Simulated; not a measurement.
**What a change does: geometry relaxation on SnO**

System: SnO (4 atoms in the cell).
Method of run A: Kohn-Sham DFT of a periodic cell, BLYP with D4, built-in PAW, no spin polarisation.

The structure derives from a Materials Project entry. Text and figures count atoms from 1; the logs count them from 0 in places.

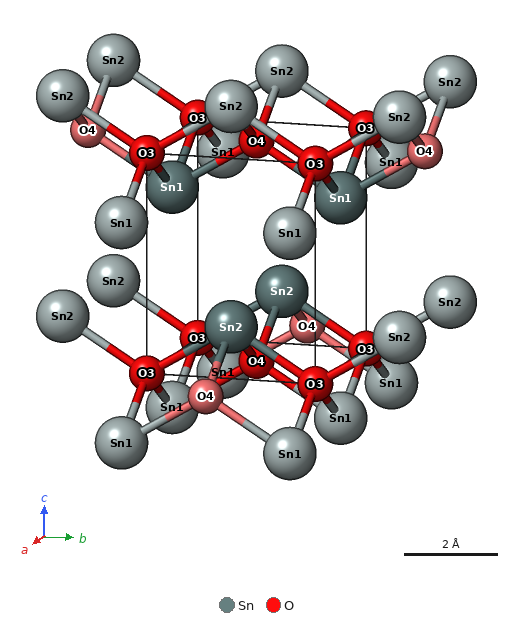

Figure 1. The starting structure (ball-and-stick view of the cell of the calculation, seen slightly off an axis; neighbours outside the cell are drawn fainter; atoms are numbered from 1 in the order of the input). An atom can appear more than once, as a periodic image. Near neighbours in the periodic cell (some may lie outside the picture): Sn has 4 O at 2.23 Å; O has 4 Sn at 2.23 Å.

Input file, run A:
```yaml
crystal:
  lattice:
    - [3.81369522, 0.0, 0.0]
    - [0.0, 3.81369522, 0.0]
    - [0.0, 0.0, 4.8869133]
  atoms:
    - { symbol: Sn, position: [0.5, 0.0, 0.76462614] }
    - { symbol: Sn, position: [0.0, 0.5, 0.23537386] }
    - { symbol: O, position: [0.0, 0.0, 0.0] }
    - { symbol: O, position: [0.5, 0.5, 0.0] }
hamiltonian:
  xc: blyp
  pseudopotentials: { kind: paw }
  dispersion: d4
kpoints:
  mp_grid: { grid: [7, 7, 6] }
scf:
  occupations: { method: fermi_dirac, width: 0.05 }
output:
  forces: true
  stress: true
  eigenvalues: true
  write_density: true
  write_potential: true
  elf: true
  volumetric_format: npy
relax:
  f_tol: 0.01
  max_steps: 40
  cell: { stress_tol: 0.05 }
```

Command:
```bash
dft run input.yaml --threads 2 --pin off --max-ram 5632MiB --backend cpu --events-out ev --progress --plain --runs-dir out
```

Hardware: 2 threads of Arm Neoverse V1, 24 GiB of memory available, shared host.

Output, shortened to warnings, some set-up lines, iterations and results (run A):
```
Basis set: ecut = 420 eV, 1409 PW (Γ), exchange–correlation on 54×54×72 points (8 copies of the dense FFT grid, shifted against one another)
Symmetry: 16 space group operations
k-points: 40 of 294
Initial density: superposition of atomic densities (neutral atoms: chi_scale 0, normalization atom), corrected by the library's trained network
[...]
SCF iter   1: F=—  HF=-13222.063095 eV  |F-HF|=—  |Δ(HF+E_count)|=         —  Δρ=1.72e-2  dr2=1.79e-1  ethr=1.77e-3  ⟨swp⟩=6.1  Hψ=4374  notcnv=0
SCF iter   2: F=—  HF=-13222.025626 eV  |F-HF|=—  |Δ(HF+E_count)|=   3.75e-2  Δρ=6.26e-3  dr2=2.17e-2  ethr=4.48e-4  ⟨swp⟩=2.2  Hψ=1813  notcnv=0
SCF iter   3: F=—  HF=-13222.021562 eV  |F-HF|=—  |Δ(HF+E_count)|=   4.06e-3  Δρ=1.89e-3  dr2=2.09e-3  ethr=5.42e-5  ⟨swp⟩=2.0  Hψ=1424  notcnv=0
SCF iter   4: F=—  HF=-13222.021739 eV  |F-HF|=—  |Δ(HF+E_count)|=   1.77e-4  Δρ=2.24e-4  dr2=3.77e-5  ethr=5.23e-6  ⟨swp⟩=2.0  Hψ=1245  notcnv=0
SCF iter   5: F=—  HF=-13222.021742 eV  |F-HF|=—  |Δ(HF+E_count)|=   2.98e-6  Δρ=6.38e-5  dr2=3.25e-6  ethr=9.43e-8  ⟨swp⟩=2.0  Hψ=1739  notcnv=0
[... 46 lines ...]
SCF iter   4: F=—  HF=-13222.060599 eV  |F-HF|=—  |Δ(HF+E_count)|=   6.16e-8  Δρ=6.79e-7  dr2=2.61e-10  ethr=7.51e-12  ⟨swp⟩=2.0  Hψ=1327  notcnv=0
SCF iter   5: F=—  HF=-13222.060599 eV  |F-HF|=—  |Δ(HF+E_count)|=   2.41e-9  Δρ=2.63e-7  dr2=4.97e-11  ethr=1.00e-12  ⟨swp⟩=2.0  Hψ=1281  notcnv=0
SCF iter   6: F=-13222.060599 eV  HF=-13222.060599 eV  |F-HF|=0.00e0  |Δ(HF+E_count)|=  2.55e-10  Δρ=1.05e-7  dr2=7.04e-12  ethr=1.00e-12  ⟨swp⟩=6.1  Hψ=4126  notcnv=0
SCF 7 converged in 6 iterations: F = -13222.060599 eV  dr2 = 7.04e-12
relax step   7: F+E_penalty+E_count = -13222.06059855 eV  Δ(F+E_penalty+E_count) = -3.701e-4 eV  max|allowed force component| = 4.424e-4 eV/Å  Δτ_max = 0.0000 Å  P = +0.010 …
basis re-selected at this cell: Δ(F+E_penalty+E_count) = -3.701e-4 eV, ΔP = +0.003 GPa vs the last step (what re-selecting the basis moved, of the pressure what is left beyond the Pulay correction that the steps carried, after the strain that the cell walked since its last selection, with what the …
SCF converged after 6 iterations
Free energy (F): -13222.060599 eV
Harris-Foulkes:  -13222.060599 eV  (|F-HF|=0.00e0)
Internal energy: -13222.060572 eV  (E = F + TS)
E sigma→0 (E₀):  -13222.060585 eV
Entropy (-TS):   -0.000026 eV (-0.007 meV/atom)
Fermi energy:    9.839286 eV
--- Per-component energies (eV) ---
  E_band       = -188.572525
  E_kinetic    = 724.801573
  E_local      = -2718.799268  (includes V_loc(G=0)·N_el)
  E_nonlocal   = 32.308039
  E_hartree    = 1461.612221
  E_xc         = -906.953904
  E_vxc        = -375.110775  (∫ρ·V_xc dr)
  E_paw        = -8630.525690  (= ΣΔE_a)
  E_vpaw       = -775.001352  (= ΣTr[D̂ρ^β])
  E_aug_tail   = 0.004887  (compensation charges beyond the density's cutoff)
  E_ewald      = -3182.277096
  E_disp       = -1.984290  (pairwise vdW)
  E_core_change = -0.247045  (= ΣΔE_core)
  E_smearing   = -0.000026  (= −TS)
  E_closure    = -0.000000  (closes the sum)
  Σ components = -13222.060599   (vs F -13222.060599, Δ=0.00e0)
--- Forces (eV/Å), atoms counted from 1 ---
  atom   1  Sn    -0.00000000     0.00000000    -0.00044236
  atom   2  Sn     0.00000000     0.00000000     0.00044236
  atom   3  O      0.00000000     0.00000000    -0.00000000
  atom   4  O     -0.00000000     0.00000000     0.00000000
  max |Σ_I F_I| component: 0.00e0 eV/Å
--- Stress (GPa, compression-positive) ---
        0.020243       0.000000      -0.000000
        0.000000       0.020243      -0.000000
       -0.000000      -0.000000      -0.011404
  P = ⅓ Tr σ = 0.0097 GPa (0.097 kbar)
--- Relaxed structure (5 steps of the walk, 5 accepted, 2 SCFs on fresh bases) ---
  F+E_penalty+E_count = -13222.06059855 eV   max|allowed force component| = 4.424e-4 eV/Å   (the final SCF, on the basis selected at the relaxed cell)
  cell:  # Å, volume = 72.9522 Å³
    - [3.8781625715874957, -2.659717602028749e-34, 0.0]
    - [-5.319435204057498e-34, 3.8781625715874957, 0.0]
    - [0.0, 0.0, 4.850498045905903]
  atoms:
    - { symbol: Sn, position: [0.49999999999999994, 3.945340889229517e-37, 0.7608238822156584] }
[...]
```

The input of run B differs as follows (lines with − go, lines with + come):
```diff
-  dispersion: d4
+  dispersion: d3bj
-  write_density: true
-  write_potential: true
-  elf: true
-  volumetric_format: npy
```

What does this change do to the results?

The total energies belong to different models, so their difference says nothing on which is more stable or more accurate. The gap on the mesh goes from 0.67 to 0.61 eV. The volume per atom goes from 18.24 to 18.04 Å³. The SCF takes 44 iterations over all geometry steps against 42.

Output, shortened to warnings, some set-up lines, iterations and results (run B):
```
Basis set: ecut = 420 eV, 1409 PW (Γ), exchange–correlation on 54×54×72 points (8 copies of the dense FFT grid, shifted against one another)
Symmetry: 16 space group operations
k-points: 40 of 294
Initial density: superposition of atomic densities (neutral atoms: chi_scale 0, normalization atom), corrected by the library's trained network
[...]
SCF iter   1: F=—  HF=-13222.139946 eV  |F-HF|=—  |Δ(HF+E_count)|=         —  Δρ=1.72e-2  dr2=1.79e-1  ethr=1.77e-3  ⟨swp⟩=6.1  Hψ=4374  notcnv=0
SCF iter   2: F=—  HF=-13222.102476 eV  |F-HF|=—  |Δ(HF+E_count)|=   3.75e-2  Δρ=6.26e-3  dr2=2.17e-2  ethr=4.48e-4  ⟨swp⟩=2.2  Hψ=1813  notcnv=0
SCF iter   3: F=—  HF=-13222.098412 eV  |F-HF|=—  |Δ(HF+E_count)|=   4.06e-3  Δρ=1.89e-3  dr2=2.09e-3  ethr=5.42e-5  ⟨swp⟩=2.0  Hψ=1424  notcnv=0
SCF iter   4: F=—  HF=-13222.098590 eV  |F-HF|=—  |Δ(HF+E_count)|=   1.77e-4  Δρ=2.24e-4  dr2=3.77e-5  ethr=5.23e-6  ⟨swp⟩=2.0  Hψ=1245  notcnv=0
SCF iter   5: F=—  HF=-13222.098593 eV  |F-HF|=—  |Δ(HF+E_count)|=   2.98e-6  Δρ=6.38e-5  dr2=3.25e-6  ethr=9.43e-8  ⟨swp⟩=2.0  Hψ=1739  notcnv=0
[... 50 lines ...]
SCF iter   3: F=—  HF=-13222.133788 eV  |F-HF|=—  |Δ(HF+E_count)|=   3.62e-8  Δρ=4.61e-6  dr2=1.34e-8  ethr=2.05e-11  ⟨swp⟩=2.1  Hψ=1364  notcnv=0
SCF iter   4: F=—  HF=-13222.133788 eV  |F-HF|=—  |Δ(HF+E_count)|=   2.47e-9  Δρ=9.19e-7  dr2=5.47e-10  ethr=2.05e-11  ⟨swp⟩=2.0  Hψ=1300  notcnv=0
SCF iter   5: F=-13222.133788 eV  HF=-13222.133788 eV  |F-HF|=1.82e-12  |Δ(HF+E_count)|=  1.46e-11  Δρ=1.72e-7  dr2=2.43e-11  ethr=1.00e-12  ⟨swp⟩=4.4  Hψ=4227  notcnv=0
SCF 8 converged in 5 iterations: F = -13222.133788 eV  dr2 = 2.43e-11
relax step   8: F+E_penalty+E_count = -13222.13378842 eV  Δ(F+E_penalty+E_count) = -1.443e-4 eV  max|allowed force component| = 4.135e-5 eV/Å  Δτ_max = 0.0000 Å  P = -0.001 …
basis re-selected at this cell: Δ(F+E_penalty+E_count) = -1.443e-4 eV, ΔP = -0.001 GPa vs the last step (what re-selecting the basis moved, of the pressure what is left beyond the Pulay correction that the steps carried, after the strain that the cell walked since its last selection, with what the …
SCF converged after 5 iterations
Free energy (F): -13222.133788 eV
Harris-Foulkes:  -13222.133788 eV  (|F-HF|=1.82e-12)
Internal energy: -13222.133745 eV  (E = F + TS)
E sigma→0 (E₀):  -13222.133767 eV
Entropy (-TS):   -0.000043 eV (-0.011 meV/atom)
Fermi energy:    9.972092 eV
--- Per-component energies (eV) ---
  E_band       = -183.153795
  E_kinetic    = 725.117498
  E_local      = -2683.092645  (includes V_loc(G=0)·N_el)
  E_nonlocal   = 32.345177
  E_hartree    = 1446.428185
  E_xc         = -907.030563
  E_vxc        = -375.228490  (∫ρ·V_xc dr)
  E_paw        = -8630.632416  (= ΣΔE_a)
  E_vpaw       = -775.156545  (= ΣTr[D̂ρ^β])
  E_aug_tail   = 0.004901  (compensation charges beyond the density's cutoff)
  E_ewald      = -3202.947474
  E_disp       = -2.079363  (pairwise vdW)
  E_core_change = -0.247045  (= ΣΔE_core)
  E_smearing   = -0.000043  (= −TS)
  E_closure    = -0.000000  (closes the sum)
  Σ components = -13222.133788   (vs F -13222.133788, Δ=0.00e0)
--- Forces (eV/Å), atoms counted from 1 ---
  atom   1  Sn     0.00000000     0.00000000     0.00004135
  atom   2  Sn     0.00000000     0.00000000    -0.00004135
  atom   3  O      0.00000000     0.00000000     0.00000000
  atom   4  O      0.00000000     0.00000000    -0.00000000
  max |Σ_I F_I| component: 6.78e-21 eV/Å
--- Stress (GPa, compression-positive) ---
        0.007653       0.000000       0.000000
        0.000000       0.007653       0.000000
        0.000000       0.000000      -0.017266
  P = ⅓ Tr σ = -0.0007 GPa (-0.007 kbar)
--- Relaxed structure (6 steps of the walk, 6 accepted, 2 SCFs on fresh bases) ---
  F+E_penalty+E_count = -13222.13378842 eV   max|allowed force component| = 4.135e-5 eV/Å   (the final SCF, on the basis selected at the relaxed cell)
  cell:  # Å, volume = 72.1698 Å³
    - [3.8731848969081972, -1.6623235012679681e-34, 0.0]
    - [-1.6623235012679681e-34, 3.8731848969081972, 0.0]
    - [0.0, 0.0, 4.810817241141815]
  atoms:
    - { symbol: Sn, position: [0.5, -9.86335222307406e-38, 0.7589931523006435] }
[...]
```

The two runs side by side:

| quantity | run A | run B |
| --- | --- | --- |
| outcome | converged | converged |
| free energy per atom (eV) | −3305.5151 | −3305.5334 |
| gap on the mesh (eV) | 0.67 | 0.61 |
| pressure (GPa) | 0.01 | 0.00 |
| volume per atom (Å³) | 18.24 | 18.04 |
| largest force (eV/Å) | 0.000 | 0.000 |
| SCF iterations | 42 | 44 |
| irreducible k-points | 40 | 40 |
| wall time (shared host) | 21 s | 20 s |

For both runs: Points of doubt noted for this run: forces on files of another functional.
